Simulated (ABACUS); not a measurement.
System: fluorite-type ZrO2, space group Fm-3m (No. 225), 3 atoms in the primitive cell.

```
Zr O
1.0
     0.00000    2.54507    2.54507
     2.54507    0.00000    2.54507
     2.54507    2.54507    0.00000
Zr O
1 2
Direct
  0.00000 0.00000 0.00000
  0.75000 0.75000 0.75000
  0.25000 0.25000 0.25000
```

Level of theory: SOGGA, SG15 ONCV 1.2 PBE, no spin polarisation, no spin-orbit coupling, 1143 eV cutoff, Fermi-Dirac smearing of 0.05 eV; code ABACUS.

What will the band structure look like? The path is Γ–X–W–K–Γ–L–U–W–L–K|U–X.

A wide-gap semiconductor or insulator. The gap along this path is 3.28 eV and indirect, from the valence-band top at X to the conduction-band bottom at Γ; the smallest direct gap is 3.68 eV, at X. The top valence level at X is a single band, not degenerate (spin aside). The top valence band spans 1.7 eV and the lowest conduction band 1.1 eV. The direct gaps are 5.62 eV at L, 3.68 eV at X and 4.28 eV at K.

The density is read from an earlier self-consistent run, whose mesh may be coarse. The potentials were made for another functional. LDA, GGA and most meta-GGA functionals understate gaps. The usual form of ZrO2 is monoclinic (baddeleyite).

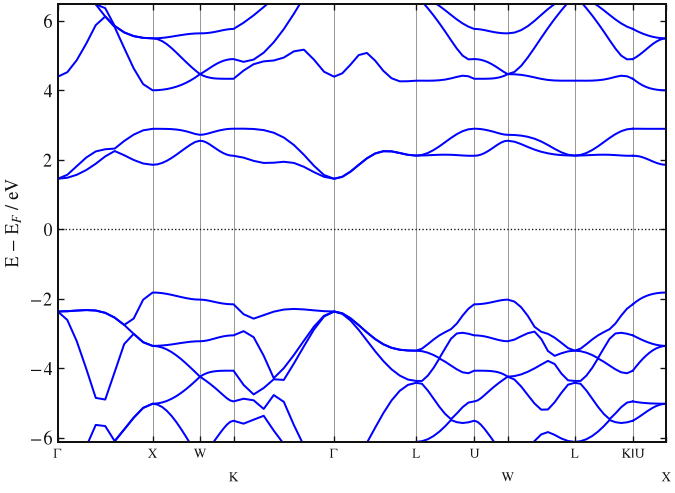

Band structure. Energies are counted from the Fermi level.

Run time: the ABACUS run behind this (3 atoms in its input, one SCF iteration) took 9.2 s of wall time on 4 MPI ranks of Intel Xeon 6975P-C (Granite Rapids). Command: `OMP_NUM_THREADS=1 mpirun -np 4 abacus > log`. The host was shared with other jobs.
